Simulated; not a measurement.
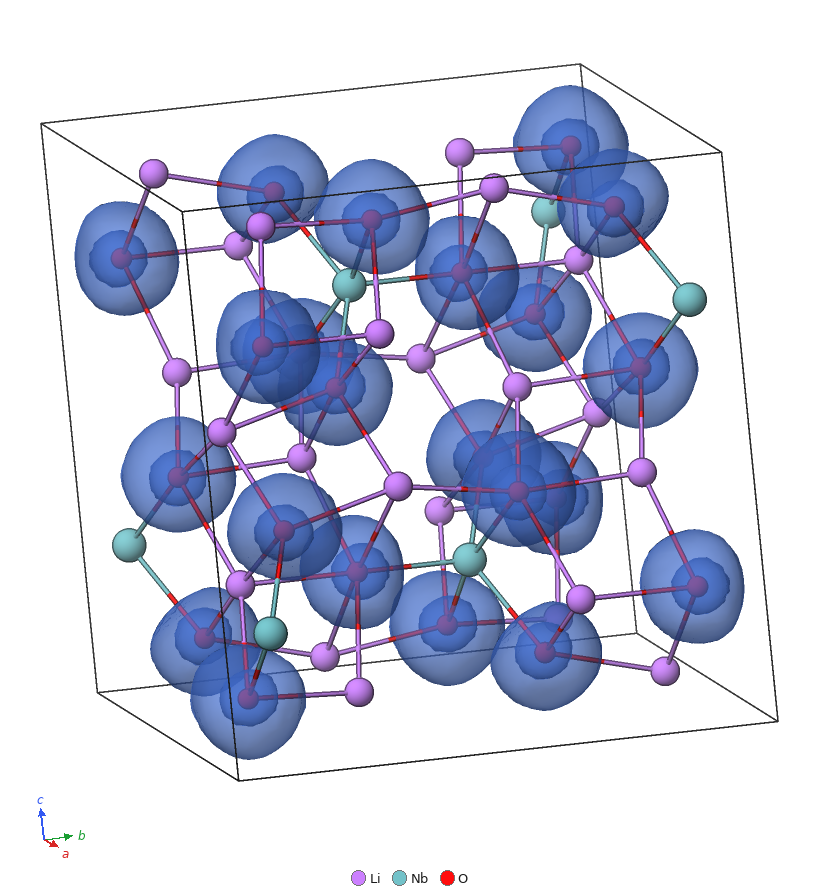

Figure 1: Li5NbO5. Isosurface of the ELF at 0.75 (blue), seen slightly off an axis. Only the valence region is drawn (cores and ρ < 0.01 e/Å³ removed). Sticks mark near contacts.

Space group C2/c; a structure from a database of computed crystals, not necessarily the ambient phase; changed on purpose from its base cell (volume × 0.91, shape and atoms relaxed); computed pressure about 9 GPa in this cell.

Level of theory: DFT PBEsol, scalar-relativistic, plane waves, PAW.

In a PAW calculation such maps are meaningful between the atoms, not at the nuclei.

> Describe the localisation domains.

At this value the surface marks out 20 regions wrapped around O (the valence shell of each), counted in one cell of 44 atoms. Any copies at cell faces, edges or corners count once.

Values along some short contacts:
Nb–O (1.84 Å): the ELF peaks at about 0.80 in the valence shell of O, 0.6 Å from its nucleus, and drops to about 0.30 between the two atoms. Li–O (1.87 Å): the ELF peaks at about 0.85 in the valence shell of O, 0.6 Å from its nucleus, and falls to about 0.05 next to Li: a closed-shell, largely ionic contact.

> Does the calculation make it a metal, or give it a gap?

It is gapped, with a Kohn–Sham gap of 4.0 eV on the k-point mesh (the band edges may lie off the mesh, which would make the gap smaller).

The PBEsol fixed-volume relaxation behind this (22 atoms in its input) needed 45 s of wall time on 4 threads of Intel Xeon 6975P-C (Granite Rapids), with a peak memory of 1.1 GiB. Command: `dft run input.yaml --threads 4 --pin off --max-ram 10240MiB --backend cpu --events-out ev --progress --plain --runs-dir out`. The host was shared, so the time is rough. The program was a development build.
